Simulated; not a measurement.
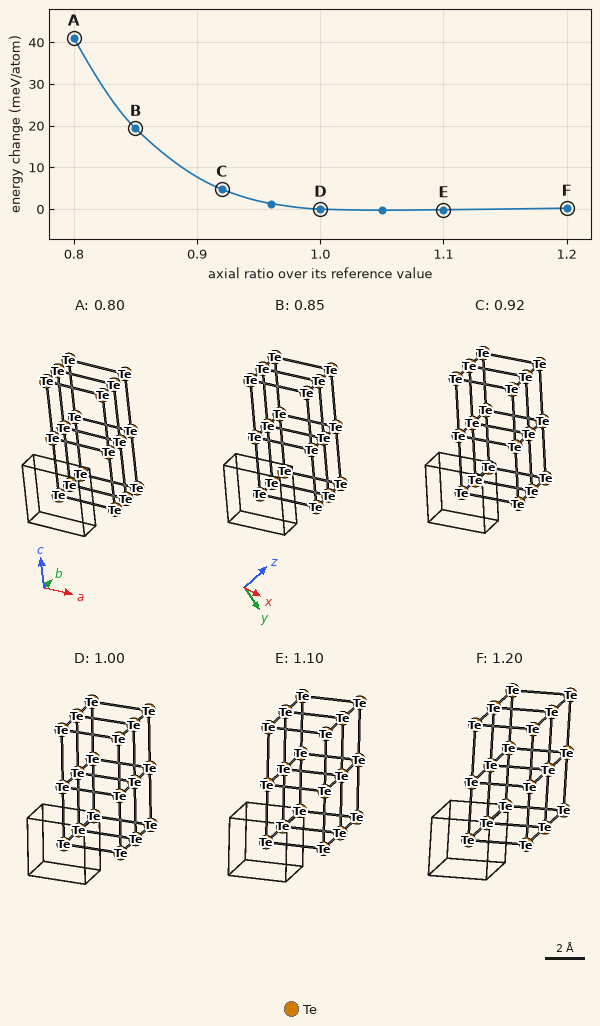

Solid Te (R-3m): the ratio of the cell's length along z to its lengths across, counted as 1 for the reference, is changed at fixed volume (a c/a path), with the atoms kept at their fractional coordinates. x, y and z are the Cartesian axes of the input. The lettered frames are marked on the plot. A ball-and-stick model of the cell of the calculation, repeated 2 × 3 × 3 with one cell outlined, seen slightly off an axis.

Computed with an electronic-structure code, DFT r2SCAN, scalar-relativistic, plane waves, PAW. Settings: plane-wave cutoff 500 eV; k-point mesh 18 × 18 × 18; occupations gaussian; smearing width 0.15 eV; no spin polarisation. Energies (free energies at the smearing named) are counted from the cell as listed in its source, which wasn't relaxed.

> What does the scan show?

Of the computed points the lowest is at the relative ratio 1.05, −0.2 meV/atom. The unrelaxed reference is under a pressure of 1.9 GPa. The distortion keeps the space group R-3m. At the relative ratio 0.80 the cell of the drawing goes a 3.154 → 3.217 Å, b 3.154 → 3.217 Å, c 3.154 → 3.217 Å, α 94.0° → 101.1°, β 94.0° → 101.1°, γ 94.0° → 101.1°.

Run times: 8 of the runs behind this (r2SCAN single point) took 10 to 11 s of wall time each (median 10 s), on one thread (processor not recorded). The program was a development build.
